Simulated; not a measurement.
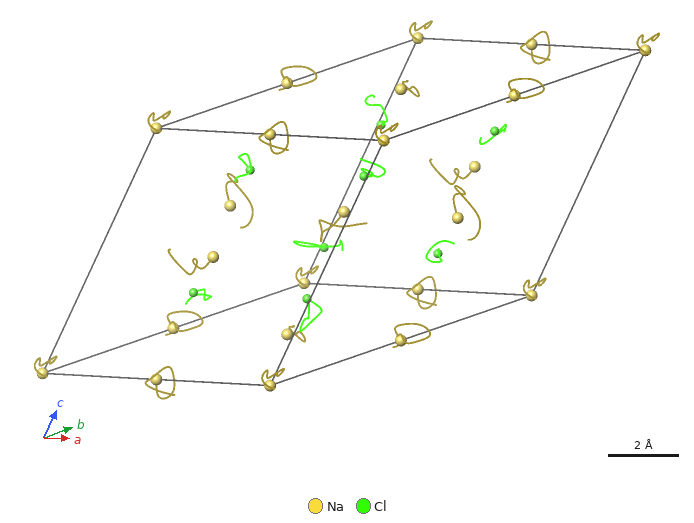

A Born-Oppenheimer molecular dynamics run of NaCl with a Na vacancy (15 atoms in the cell), 400 fs long. Lines trace each atom's path, in the colour of its element; spheres stand at the starting positions. Seen from a free direction in the reduced simulation cell.

Method: DFT PBE, scalar-relativistic, plane waves, PAW. Settings: plane-wave cutoff 420 eV; k-point mesh 2 × 2 × 2; Fermi-Dirac smearing 0.05 eV; low-accuracy preset; constant energy (NVE); velocities drawn for 1800 K; time step 2 fs.

> How do the atoms move?

In the second half of the run the atoms are, in the root-mean-square, this far from where they began (common drift taken out): Cl 0.72 Å, Na 0.66 Å. Against the typical shortest distance between atoms in the first frame, about 3.0 Å these are large excursions, but over 400 fs one can't yet tell strong vibration from the start of diffusion. The total energy stays between −0.15 and 5.9 meV per atom of its start. A straight-line fit has a slope that amounts to +2.4 meV per atom over 400 fs (2.2 % of the mean kinetic energy), its mean offset in the second half is 2.0 %, and the ripple about the line is 3.1 % of the kinetic energy's fluctuation. That is tolerable for a short run, though not tight (an offset or drift over 2 % of the kinetic energy, or a ripple over 7 %). The self-consistency threshold is loose, so the forces are noisy.

Limits of the set-up: the cell has an odd number of electrons but was run without spin polarisation; the k-point mesh may be coarse for a cell with partly filled bands; the program's low-accuracy preset was used; the periodic images lie only 8.3 Å apart, so the values are limited by the cell's size.

The PBE dynamics run behind this (15 atoms in its input) needed 7.8 min on 2 threads of Arm Neoverse V2, with a peak memory of 0.9 GiB. Launch command: `dft run input.yaml --threads 2 --pin off --max-ram 5120MiB --backend cpu --events-out ev --progress --plain --runs-dir out`. The host was shared, and the program was a development build.
